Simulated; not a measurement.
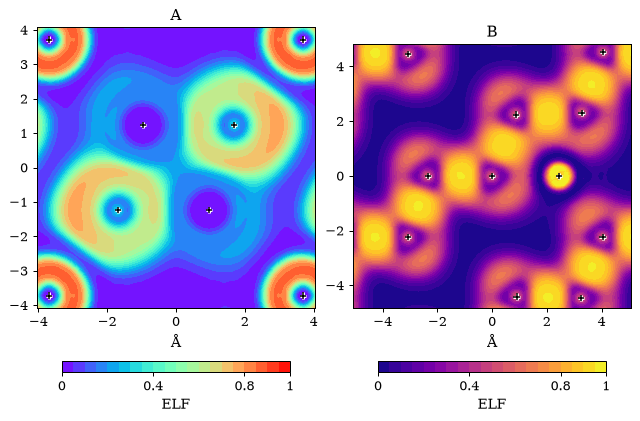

The electron localisation function of 2 systems, each on a plane through atoms (crosses mark nuclei in the plane).

Theory: DFT PBE, scalar-relativistic, plane waves, PAW.

System 1: LiSi₃₂ (cell with a defect), the (11̄0) plane of the calculation cell. Spin-polarised.

```cif
data_structure
_symmetry_space_group_name_H-M 'P 1'
_symmetry_Int_Tables_number 1
_cell_length_a 9.4745
_cell_length_b 9.4745
_cell_length_c 9.4745
_cell_angle_alpha 109.471
_cell_angle_beta 109.471
_cell_angle_gamma 109.471
_cell_volume 654.70
loop_
_atom_site_label
_atom_site_type_symbol
_atom_site_fract_x
_atom_site_fract_y
_atom_site_fract_z
_atom_site_occupancy
Si1 Si 0.24931 0.24906 0.74877 1
Si2 Si 0.99994 0.50006 0.74101 1
Si3 Si 0.49956 0.25069 0.49940 1
Si4 Si 0.74894 0.74943 0.74877 1
Si5 Si 0.25093 0.50006 0.50014 1
Si6 Si 0.49957 0.99969 0.75038 1
Si7 Si 0.99994 0.75107 0.50014 1
Si8 Si 0.74893 0.24905 0.24914 1
Si9 Si 0.50030 0.50006 0.25075 1
Si10 Si 0.75056 0.99969 0.49940 1
Si11 Si 0.99994 0.24136 0.99977 1
Si12 Si 0.25864 0.75876 0.25848 1
Si13 Si 0.99994 0.00043 0.25075 1
Si14 Si 0.74122 0.50006 0.99978 1
Si15 Si 0.50031 0.75106 0.99977 1
Si16 Si 0.25093 0.00043 0.99977 1
Si17 Si 0.24993 0.25005 0.49976 1
Si18 Si 0.99993 0.50006 0.49335 1
Si19 Si 0.49993 0.25006 0.24977 1
Si20 Si 0.74993 0.75005 0.49977 1
Si21 Si 0.25106 0.50006 0.25089 1
Si22 Si 0.50631 0.00644 0.50614 1
Si23 Si 0.99993 0.75118 0.25088 1
Si24 Si 0.74881 0.24894 0.99977 1
Si25 Si 0.49354 0.50006 0.99976 1
Si26 Si 0.74994 0.00006 0.24977 1
Si27 Si 0.99994 0.24894 0.74864 1
Si28 Si 0.25105 0.75118 0.99976 1
Si29 Si 0.99993 0.99369 0.99976 1
Si30 Si 0.74882 0.50006 0.74865 1
Si31 Si 0.49994 0.75006 0.74977 1
Si32 Si 0.24994 0.00006 0.74978 1
Li1 Li 0.99991 0.50008 0.99968 1
```

System 2: SrZn₂As₂, the (110) plane of the conventional cell. Space group P-3m1; a structure from a database of computed crystals, not necessarily the ambient phase; changed on purpose from its base cell (volume × 1.03, shape and atoms relaxed).

```cif
data_structure
_symmetry_space_group_name_H-M 'P 1'
_symmetry_Int_Tables_number 1
_cell_length_a 4.2964
_cell_length_b 4.2964
_cell_length_c 7.3897
_cell_angle_alpha 90.000
_cell_angle_beta 90.000
_cell_angle_gamma 120.000
_cell_volume 118.13
loop_
_atom_site_label
_atom_site_type_symbol
_atom_site_fract_x
_atom_site_fract_y
_atom_site_fract_z
_atom_site_occupancy
Sr1 Sr 0.00000 0.00000 0.00000 1
Zn1 Zn 0.66667 0.33333 0.37055 1
Zn2 Zn 0.33333 0.66667 0.62945 1
As1 As 0.66667 0.33333 0.72796 1
As2 As 0.33333 0.66667 0.27204 1
```

Question: Match each panel to its system.

Answer: Panel A is system 2, SrZn₂As₂: the plane holds Sr, Zn and As. Zn–As (2.59 Å): the ELF is about 0.55 at the midpoint. Panel B is system 1, LiSi₃₂: the plane holds Si and Li. Si–Si (2.35 Å): the ELF peaks at about 0.95 between the atoms.

Wall times: PBE fixed-volume relaxation (5 atoms), 53 s on 2 threads of Arm Neoverse V2; PBE relaxation (33 atoms), 1.9 min on 4 threads of Arm Neoverse V1. Launch command of the longer: `dft run input.yaml --threads 4 --pin off --max-ram 8192MiB --backend cpu --events-out ev --progress --plain --runs-dir out`. The times give a sense of scale, and aren't a controlled comparison. The hosts were shared, so the times are rough. The program was a development build.
